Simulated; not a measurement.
## Geometry relaxation, with input and output: Ti₃BO₆ (part 3 of 3)

Ti₃BO₆ (slab, 10 atoms in the cell); DFT PBEsol, scalar-relativistic, plane waves, PAW, spin-polarised; cutoff 420 eV, 9×6×1 k-mesh, Gaussian smearing of 0.05 eV, collinear spins. The structure derives from an entry of the Crystallography Open Database. The input holds or restrains some coordinates. Forces given for the steps count only the free coordinates. It belongs to a series of runs on one base structure; here: B put at a hollow O-O site.

Geometry of the input (Å; fractional positions):
```
2.9390  0.0000  0.0000
0.0000  4.5912  0.0000
0.0000  0.0000  25.3870
O  0.5000  0.1956  0.3348
Ti 0.0000  0.0000  0.3702
O  0.5000  0.8044  0.4056
O  0.0000  0.3044  0.4252
Ti 0.5000  0.4890  0.4606
O  0.0000  0.7081  0.4950
O  0.5000  0.2315  0.5177
Ti 0.0000  -0.0249  0.5489
O  0.5000  0.8688  0.5877
B  0.5000  0.3688  0.5783
```

**Output, continued**
```
  k-point 2 ↑: bands = ["-58.7488", "-58.5884", "-58.0794", "-35.1963", "-35.1176", "-35.0332", "-34.9616", "-34.9017", "-34.7322", "-34.5269", "-34.4115", "-34.3064", "-21.4450", "-20.5721", "-19.8924", "-19.4756", "-18.8675", "-17.7026", "-9.0757", "-8.0432", "-7.6130", "-7.0784", "-6.8150", "-6.1900", "-5.8696", "-5.7975", "-5.7759", "-5.0168", "-4.8507", "-4.4067", "-4.2524", "-3.8793", "-3.8496", "-3.3427", "-3.1776", "-2.9925", "-1.8435", "-0.6753", "-0.2926", "0.4930", "0.5002", "0.5576", "0.9057", "0.9867", "1.3032", "1.6878", "1.9293", "2.3441"]
  k-point 19 ↓: bands = ["-58.6151", "-58.5290", "-57.8144", "-35.3540", "-35.2136", "-34.9992", "-34.9895", "-34.9399", "-34.7869", "-34.4263", "-34.3229", "-34.0791", "-21.2224", "-20.1925", "-19.3802", "-19.2093", "-18.8720", "-17.6061", "-8.5707", "-7.8410", "-7.6048", "-7.3440", "-6.9425", "-6.7094", "-6.4276", "-5.9003", "-5.8191", "-5.6472", "-5.3622", "-4.8487", "-4.3182", "-4.0561", "-3.9269", "-3.5986", "-3.2464", "-2.9407", "-1.1436", "-0.1015", "0.0376", "0.1568", "0.9427", "1.1348", "1.2422", "1.4231", "1.5590", "1.9080", "2.1218", "2.2946"]
--- Relaxed structure (11 steps of the walk, 11 accepted, 0 SCFs on fresh bases) ---
  F+E_penalty+E_count = -10948.84214812 eV   max|allowed force component| = 1.982e-2 eV/Å
  atoms:
    - { symbol: O, position: [0.5, 0.1955612562, 0.33481719170000007] }
    - { symbol: Ti, position: [0.0, 0.0, 0.37018452850000005] }
    - { symbol: O, position: [0.5, 0.8044387438, 0.40555186520000003] }
    - { symbol: O, position: [0.0, 0.3044387438, 0.4252424054] }
    - { symbol: Ti, position: [0.5, 0.508525257741175, 0.45875866446965974] }
    - { symbol: O, position: [3.424391294268401e-19, 0.7078202572161855, 0.49530756592857506] }
    - { symbol: O, position: [0.5, 0.21450271850603755, 0.5246726274734108] }
    - { symbol: Ti, position: [2.350906315327363e-17, -0.09126237739094828, 0.5614175785895333] }
    - { symbol: O, position: [0.5, 0.626076642593652, 0.5866008033345043] }
    - { symbol: B, position: [0.5, 0.32849954016153426, 0.5755188915590067] }
--- Löwdin populations: 10 sites ---
  site symbol       q [e]    m [muB]
     0      O      6.6150    -0.0011
     1     Ti     10.6605     0.0173
     2      O      6.6509    -0.0014
     3      O      6.6061    -0.0042
     4     Ti     10.6973     0.1001
     5      O      6.6268    -0.0066
     6      O      6.5169     0.0052
     7     Ti     10.8786     0.2765
     8      O      6.5012     0.0067
     9      B      2.9160    -0.0024
  spilling = 0.004409 (of n_electrons = 75.000000)
```

**File populations.tsv**
```
# site	symbol	l	j	q_up	q_dn
# orbitals = lowdin
# n_electrons = 75.000000
# spilling = 0.004409
0	O	0_2S	-	0.914143	0.914036
0	O	1_2P	-	2.392820	2.393991
1	Ti	0_3S	-	0.971615	0.971637
1	Ti	0_4S	-	0.198266	0.197095
1	Ti	1_3P	-	2.993999	2.994019
1	Ti	2_3D	-	1.175030	1.158872
2	O	0_2S	-	0.874377	0.874284
2	O	1_2P	-	2.450358	2.451895
3	O	0_2S	-	0.872008	0.872065
3	O	1_2P	-	2.428900	2.433087
4	Ti	0_3S	-	0.964350	0.964384
4	Ti	0_4S	-	0.227571	0.225293
4	Ti	1_3P	-	2.993741	2.993774
4	Ti	2_3D	-	1.213058	1.115142
5	O	0_2S	-	0.873512	0.873879
5	O	1_2P	-	2.436573	2.442806
6	O	0_2S	-	0.822230	0.821946
6	O	1_2P	-	2.438789	2.433900
7	Ti	0_3S	-	0.962685	0.962566
7	Ti	0_4S	-	0.217009	0.214552
7	Ti	1_3P	-	2.992730	2.992631
7	Ti	2_3D	-	1.405158	1.131296
8	O	0_2S	-	0.805010	0.805102
8	O	1_2P	-	2.448956	2.442172
9	B	0_2S	-	0.421565	0.425590
9	B	1_2P	-	1.035216	1.033628
```

**Trajectory as extended XYZ (Å, eV, eV/Å), 11 frames, from step=1 to step=11**
```
10
Lattice="2.9390 0.0000 0.0000 0.0000 4.5912 0.0000 0.0000 0.0000 25.3870" Properties=species:S:1:pos:R:3:forces:R:3 step=1 energy=-10945.88276
O     1.4695    0.8979    8.5000    0.0000  -2.2004   1.0477
Ti    0.0000    0.0000    9.3979    0.0000   3.4879  -0.8115
O     1.4695    3.6934   10.2957    0.0000  -1.1170   0.0907
O     0.0000    1.3978   10.7956    0.0000  -0.6829  -0.1573
Ti    1.4695    2.2452   11.6936    0.0000   1.4902  -2.5634
O     0.0000    3.2509   12.5664    0.0000   0.0589   0.0339
O     1.4695    1.0631   13.1417    0.0000   0.7049   2.1260
Ti    0.0000   -0.1142   13.9352    0.0000  -0.4983   0.8874
O     1.4695    3.9888   14.9208    0.0000  -0.8348   0.5960
B     1.4695    1.6932   14.6808    0.0000  -0.4085  -1.2497
10
Lattice="2.9390 0.0000 0.0000 0.0000 4.5912 0.0000 0.0000 0.0000 25.3870" Properties=species:S:1:pos:R:3:forces:R:3 step=2 energy=-10946.29132
O     1.4695    0.8979    8.5000    0.0000  -2.2321   1.0605
Ti    0.0000    0.0000    9.3979    0.0000   3.6280  -0.8096
O     1.4695    3.6934   10.2957    0.0000  -1.1709   0.1102
O     0.0000    1.3978   10.7956    0.0000  -0.6464  -0.0817
Ti    1.4695    2.2668   11.6823    0.0000   1.0849  -1.4082
O     0.0000    3.2695   12.5920    0.0000   0.0458  -0.0489
O     1.4695    1.0883   13.2185    0.0000   0.6825   2.3477
Ti    0.0000   -0.1642   14.0391    0.0000  -0.1407   0.6460
O     1.4695    3.8695   15.0099    0.0000  -1.1431   0.0353
B     1.4695    1.6460   14.7349    0.0000  -0.1080  -1.8519
10
Lattice="2.9390 0.0000 0.0000 0.0000 4.5912 0.0000 0.0000 0.0000 25.3870" Properties=species:S:1:pos:R:3:forces:R:3 step=3 energy=-10947.08016
O     1.4695    0.8979    8.5000    0.0000  -2.2823   1.0891
Ti    0.0000    0.0000    9.3979    0.0000   3.8686  -0.8833
O     1.4695    3.6934   10.2957    0.0000  -1.1394   0.0461
O     0.0000    1.3978   10.7956    0.0000  -0.6728  -0.0129
Ti    1.4695    2.3076   11.6564    0.0000   0.8463  -0.6710
O     0.0000    3.3117   12.5969    0.0000   0.0539   0.0361
O     1.4695    1.1587   13.3302    0.0000   0.6728   1.3348
Ti    0.0000   -0.2132   14.1427    0.0000   0.0217   0.9565
O     1.4695    3.6852   15.0628    0.0000  -1.7047  -0.6482
B     1.4695    1.6318   14.6820    0.0000   0.3359  -1.2472
10
Lattice="2.9390 0.0000 0.0000 0.0000 4.5912 0.0000 0.0000 0.0000 25.3870" Properties=species:S:1:pos:R:3:forces:R:3 step=4 energy=-10947.51180
O     1.4695    0.8979    8.5000    0.0000  -2.3234   1.1167
Ti    0.0000    0.0000    9.3979    0.0000   4.1023  -0.9743
O     1.4695    3.6934   10.2957    0.0000  -0.9673  -0.1426
O     0.0000    1.3978   10.7956    0.0000  -0.6424   0.0578
Ti    1.4695    2.3503   11.6297    0.0000   0.5597  -0.0984
O     0.0000    3.3496   12.5996    0.0000   0.0930   0.2007
O     1.4695    1.2297   13.4120    0.0000  -0.7355  -3.4400
Ti    0.0000   -0.2429   14.2222    0.0000   0.2443   0.7857
O     1.4695    3.4907   15.0482    0.0000  -1.9969  -0.9204
B     1.4695    1.6504   14.6192    0.0000   1.6662   3.4148
10
Lattice="2.9390 0.0000 0.0000 0.0000 4.5912 0.0000 0.0000 0.0000 25.3870" Properties=species:S:1:pos:R:3:forces:R:3 step=5 energy=-10948.17312
O     1.4695    0.8979    8.5000    0.0000  -2.3527   1.0982
Ti    0.0000    0.0000    9.3979    0.0000   4.2978  -0.9117
O     1.4695    3.6934   10.2957    0.0000  -0.7027  -0.4707
O     0.0000    1.3978   10.7956    0.0000  -0.4620   0.0765
Ti    1.4695    2.3830   11.6178    0.0000   0.0884   0.8148
O     0.0000    3.3801   12.6124    0.0000  -0.0398   0.0155
O     1.4695    1.2412   13.3943    0.0000  -0.3832  -0.7139
Ti    0.0000   -0.2691   14.2891    0.0000   0.9722  -0.4625
O     1.4695    3.3027   14.9968    0.0000  -2.8719  -0.3680
B     1.4695    1.6778   14.6617    0.0000   1.4534   0.9222
10
Lattice="2.9390 0.0000 0.0000 0.0000 4.5912 0.0000 0.0000 0.0000 25.3870" Properties=species:S:1:pos:R:3:forces:R:3 step=6 energy=-10948.66096
O     1.4695    0.8979    8.5000    0.0000  -2.3614   1.0826
Ti    0.0000    0.0000    9.3979    0.0000   4.3604  -0.8604
O     1.4695    3.6934   10.2957    0.0000  -0.6832  -0.4987
O     0.0000    1.3978   10.7956    0.0000  -0.2256   0.2664
Ti    1.4695    2.3995   11.6325    0.0000  -0.1994   0.8887
O     0.0000    3.3922   12.6171    0.0000  -0.1136  -0.2396
O     1.4695    1.2518   13.3997    0.0000  -0.8379  -0.1748
Ti    0.0000   -0.2646   14.3054    0.0000   0.6350  -0.7752
O     1.4695    3.1149   14.9438    0.0000  -0.4260   0.3925
B     1.4695    1.7313   14.6842    0.0000  -0.1481  -0.0816
10
Lattice="2.9390 0.0000 0.0000 0.0000 4.5912 0.0000 0.0000 0.0000 25.3870" Properties=species:S:1:pos:R:3:forces:R:3 step=7 energy=-10948.82165
O     1.4695    0.8979    8.5000    0.0000  -2.3241   1.0838
Ti    0.0000    0.0000    9.3979    0.0000   4.1410  -0.8747
O     1.4695    3.6934   10.2957    0.0000  -0.9435  -0.3066
O     0.0000    1.3978   10.7956    0.0000  -0.5406  -0.0028
Ti    1.4695    2.3537   11.6354    0.0000  -0.0765   0.2739
O     0.0000    3.3152   12.5641    0.0000  -0.1929  -0.0973
O     1.4695    1.0700   13.3392    0.0000  -0.2694   0.0182
Ti    0.0000   -0.3865   14.2377    0.0000   0.3168   0.0368
O     1.4695    2.9319   14.8998    0.0000   0.0047   0.1292
B     1.4695    1.5649   14.6393    0.0000  -0.1155  -0.2605
10
Lattice="2.9390 0.0000 0.0000 0.0000 4.5912 0.0000 0.0000 0.0000 25.3870" Properties=species:S:1:pos:R:3:forces:R:3 step=8 energy=-10948.83995
O     1.4695    0.8979    8.5000    0.0000  -2.3060   1.0781
Ti    0.0000    0.0000    9.3979    0.0000   4.0279  -0.8481
O     1.4695    3.6934   10.2957    0.0000  -1.0815  -0.1407
O     0.0000    1.3978   10.7956    0.0000  -0.6769  -0.1054
Ti    1.4695    2.3293   11.6444    0.0000   0.1031   0.0571
O     0.0000    3.2612   12.5727    0.0000  -0.1061  -0.0940
O     1.4695    0.9943   13.3170    0.0000  -0.0673   0.0087
Ti    0.0000   -0.4244   14.2438    0.0000  -0.0188   0.0884
O     1.4695    2.8699   14.8909    0.0000  -0.0470  -0.0011
B     1.4695    1.4996   14.6136    0.0000   0.1726  -0.0430
10
Lattice="2.9390 0.0000 0.0000 0.0000 4.5912 0.0000 0.0000 0.0000 25.3870" Properties=species:S:1:pos:R:3:forces:R:3 step=9 energy=-10948.84151
O     1.4695    0.8979    8.5000    0.0000  -2.3069   1.0756
Ti    0.0000    0.0000    9.3979    0.0000   4.0331  -0.8342
O     1.4695    3.6934   10.2957    0.0000  -1.0893  -0.1275
O     0.0000    1.3978   10.7956    0.0000  -0.6953  -0.1205
Ti    1.4695    2.3292   11.6469    0.0000   0.0592  -0.0283
O     0.0000    3.2499   12.5717    0.0000  -0.0185  -0.0159
O     1.4695    0.9860   13.3142    0.0000  -0.0261   0.0444
Ti    0.0000   -0.4251   14.2455    0.0000   0.0449   0.0239
O     1.4695    2.8677   14.8852    0.0000   0.0733   0.0417
B     1.4695    1.5043   14.6080    0.0000  -0.0744  -0.0592
10
Lattice="2.9390 0.0000 0.0000 0.0000 4.5912 0.0000 0.0000 0.0000 25.3870" Properties=species:S:1:pos:R:3:forces:R:3 step=10 energy=-10948.84201
O     1.4695    0.8979    8.5000    0.0000  -2.3119   1.0763
Ti    0.0000    0.0000    9.3979    0.0000   4.0616  -0.8347
O     1.4695    3.6934   10.2957    0.0000  -1.0791  -0.1336
O     0.0000    1.3978   10.7956    0.0000  -0.6853  -0.1094
Ti    1.4695    2.3336   11.6464    0.0000   0.0212  -0.0045
O     0.0000    3.2497   12.5747    0.0000  -0.0056  -0.0335
O     1.4695    0.9875   13.3193    0.0000   0.0142  -0.0129
Ti    0.0000   -0.4155   14.2468    0.0000  -0.0001   0.0587
O     1.4695    2.8783   14.8890    0.0000  -0.0002  -0.0117
B     1.4695    1.5125   14.6096    0.0000  -0.0148   0.0051
10
Lattice="2.9390 0.0000 0.0000 0.0000 4.5912 0.0000 0.0000 0.0000 25.3870" Properties=species:S:1:pos:R:3:forces:R:3 step=11 energy=-10948.84215
O     1.4695    0.8979    8.5000    0.0000  -2.3135   1.0759
Ti    0.0000    0.0000    9.3979    0.0000   4.0690  -0.8302
O     1.4695    3.6934   10.2957    0.0000  -1.0774  -0.1377
O     0.0000    1.3978   10.7956    0.0000  -0.6810  -0.1088
Ti    1.4695    2.3348   11.6465    0.0000   0.0085   0.0080
O     0.0000    3.2498   12.5744    0.0000  -0.0081   0.0042
O     1.4695    0.9848   13.3199    0.0000   0.0115   0.0198
Ti    0.0000   -0.4190   14.2527    0.0000   0.0048  -0.0116
O     1.4695    2.8745   14.8920    0.0000  -0.0080  -0.0151
B     1.4695    1.5082   14.6107    0.0000  -0.0058  -0.0044
```

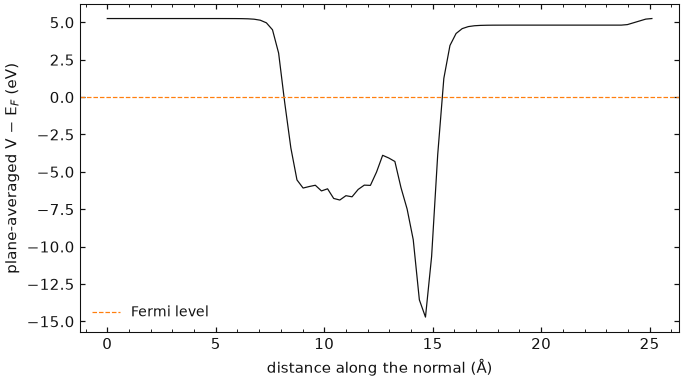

Plane average of the electrostatic potential energy of an electron across the cell, from the Fermi level. The vacuum level lies 4.82 eV above the Fermi level on the upper side and 5.26 eV on the lower.

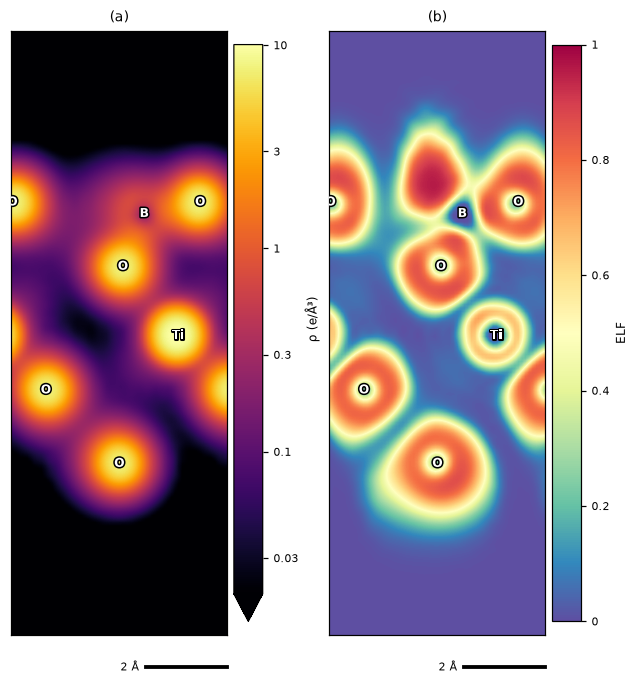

(a) valence electron density; (b) ELF on the (100) plane of the calculation cell, a cut from vacuum to vacuum. Ti–O (2.15 Å): ρ is about 0.44 e/Å³ halfway; the ELF is about 0.15 at the midpoint (a polar contact without a shared pair, in a metal). The density dies away to nearly zero in the vacuum. The strong features right at Ti lie inside the PAW spheres (semicore, d or f shells) and say nothing about bonding. Core electrons are frozen (PAW), so the fields are smoothed inside the atomic spheres.

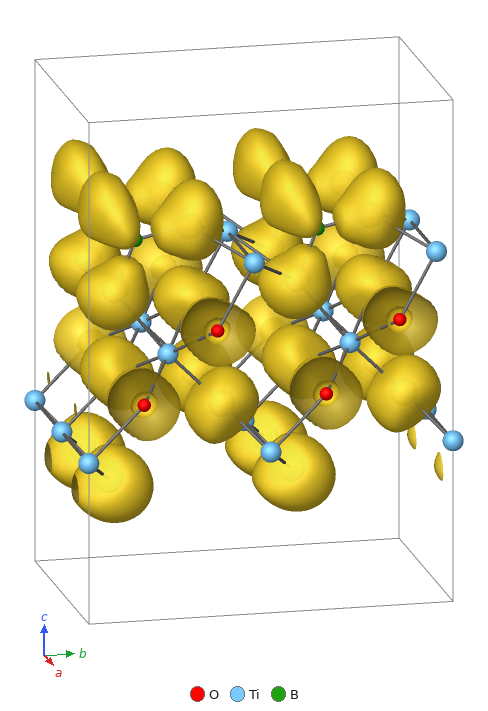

Isosurface of the electron localisation function at 0.65 (yellow), seen slightly off an axis. Core shells and regions of very low density are left out. Sticks mark near contacts. Values along the shortest contacts: B–O (1.39 Å): the ELF peaks at about 0.85 between the atoms (a shared but strongly polarised pair). Ti–O (1.92 Å): the ELF is about 0.20 at the midpoint; no shared pair; the contact is polar.

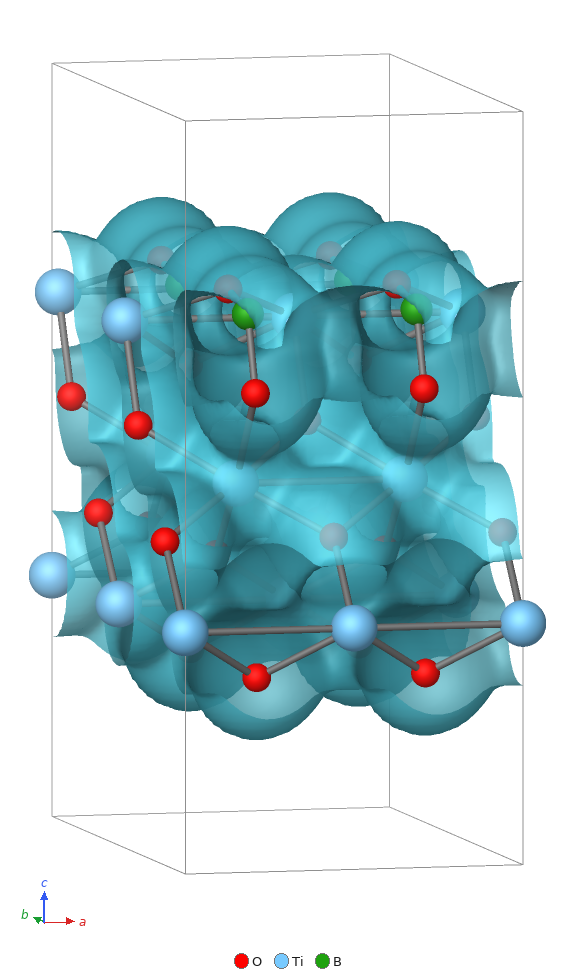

Isosurface of the valence electron density at 0.2 e/Å³ (cyan), seen slightly off an axis. Sticks mark near contacts. At this value the density is joined into sheets; it holds about 95 % of the electrons treated as valence (semicore included). On the grid the lowest density along these lines, outside the cores, is 1.7 e/Å³ (B–O, 1.39 Å), 0.78 e/Å³ (Ti–O, 1.92 Å), 0.24 e/Å³ (Ti–Ti, 2.94 Å) and 0.69 e/Å³ (Ti–O, 1.96 Å).

The PBEsol relaxation behind this (10 atoms in its input) took 8.2 min (wall time) on 2 threads of Intel Xeon 6975P-C (Granite Rapids), with a peak memory of 1 GiB. Command: `dft run input.yaml --threads 2 --pin off --max-ram 5120MiB --backend cpu --events-out ev --progress --plain --runs-dir out`. The host was shared, so the time is rough. The program was a development build.
